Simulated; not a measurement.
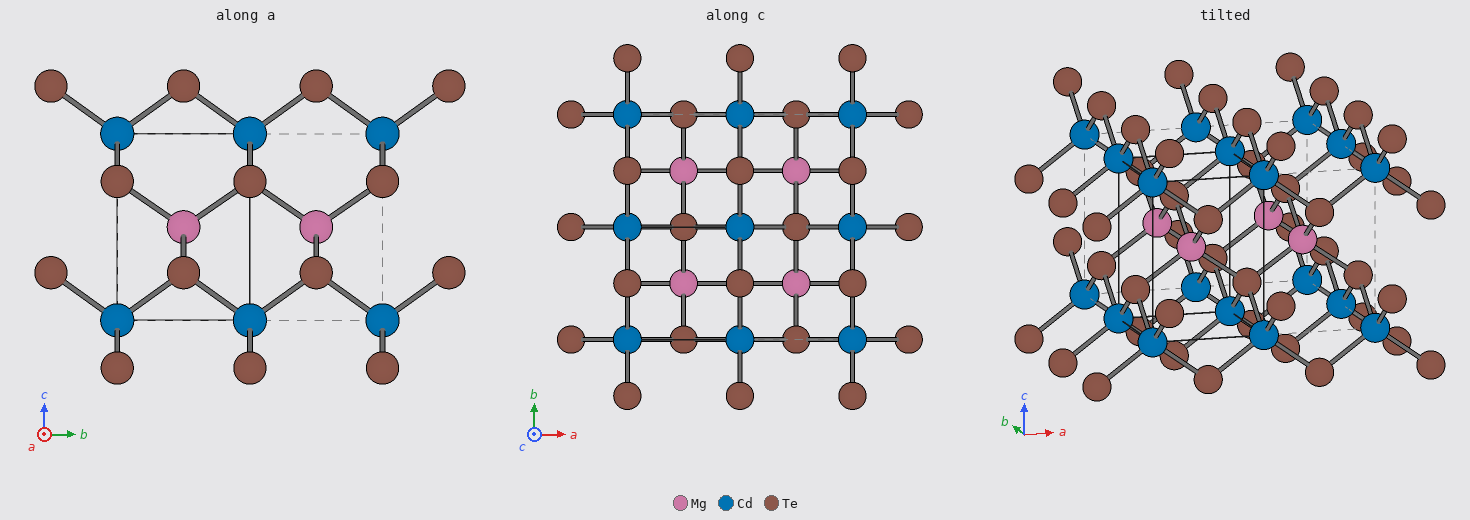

View along the a axis, along the c axis and slightly off an axis, drawn as a ball-and-stick model. 2×2×1 cells are drawn; the solid outline is the conventional unit cell. Some atoms of the next cells are drawn as well. Cell: a = 4.614 Å, b = 4.614 Å, c = 6.490 Å, α = 90.00°, β = 90.00°, γ = 90.00°.

Formula: MgCdTe$_{2}$. It takes space group P-4m2 (No. 115) on a primitive tetragonal lattice. The cell has 4 atoms, namely 1 Mg, 1 Cd, 2 Te. Mg is surrounded by four Te in a tetrahedral arrangement at about 2.8 Å. Each Cd atom is coordinated by four Te in a tetrahedral arrangement at about 2.8 Å. Around each Te lie two Mg and two Cd in a tetrahedral arrangement (about 2.8 Å to Mg, 2.8 Å to Cd). The bonds build a three-dimensional framework.

The structure comes from a structure listed in the Materials Project. Earlier steps of the study may have refined or changed the cell and positions. An electronic-structure calculation with the program was run on it.

Run time: a run of the PBE single point behind this (4 atoms in its input) took 6 s on one thread of Arm Neoverse V2, with a peak memory of 0.36 GiB. The host was shared, so the time is rough. The program was a development build.
